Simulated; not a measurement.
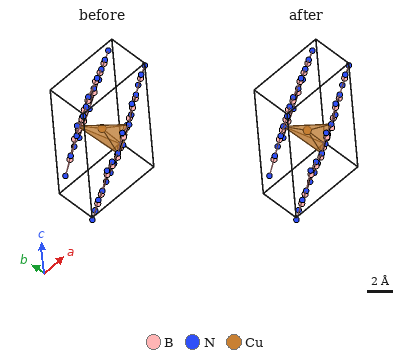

The structure of a defect cell of composition CuB$_{24}$N$_{24}$ (cell charge +1) before (left) and after (right) a relaxation, at one scale.

The picture is a polyhedral view of the cell of the calculation (origin shifted), seen slightly off an axis.

Case: Cu interstitial, charge +1, atoms relaxed at the host's cell.

Level of theory: DFT PBE+D3(BJ), scalar-relativistic, plane waves, PAW. Set-up: plane-wave cutoff 420 eV; k-point mesh 3 × 3 × 3; occupations gaussian; smearing width 0.01 eV; collinear spin; atoms relaxed in a fixed cell; force threshold 0.025 eV/Å; at most 45 steps.

Summarise the run.

Answer. The run was cut off at its time limit before it had confirmed the relaxation, so the last structure need not be the relaxed one. The atom that moves furthest is the Cu atom (0.23 Å along [1 −2 −2]). Largest moves by element: Cu 0.23 Å, N 0.19 Å, B 0.09 Å. The lattice vectors keep their values. Some distances before and after: Cu–N 2.373 → 2.123 Å, Cu–N 2.748 → 2.524 Å, Cu–N 2.038 → 1.957 Å, B–Cu 2.037 → 2.080 Å. Among the angles between lasting bonds that change: B–N–Cu 58.4° → 68.1°, B–N–Cu 75.8° → 85.3°, B–N–Cu 58.6° → 68.1°. Over 2 geometry steps the energy falls by 0.644 eV per cell of the calculation. Largest force component: 2.8 eV/Å at the start, 0.69 eV/Å at the end. The program noted that the starting moments weren't kept.

Limits of the set-up: the periodic images lie only 7.9 Å apart, so the values are limited by the cell's size; the cell is charged, on a uniform background, and energies carry no finite-size correction.

Run time: the PBE+D3(BJ) relaxation behind this (49 atoms in its input) was stopped at its time limit after 6.5 min of wall time on 4 threads of Arm Neoverse V2, with a peak memory of 2.5 GiB. Command: `dft run input.yaml --threads 4 --pin off --max-ram 8192MiB --backend cpu --events-out ev --progress --plain --runs-dir out`. The machine was shared with other jobs. The program was a development build.
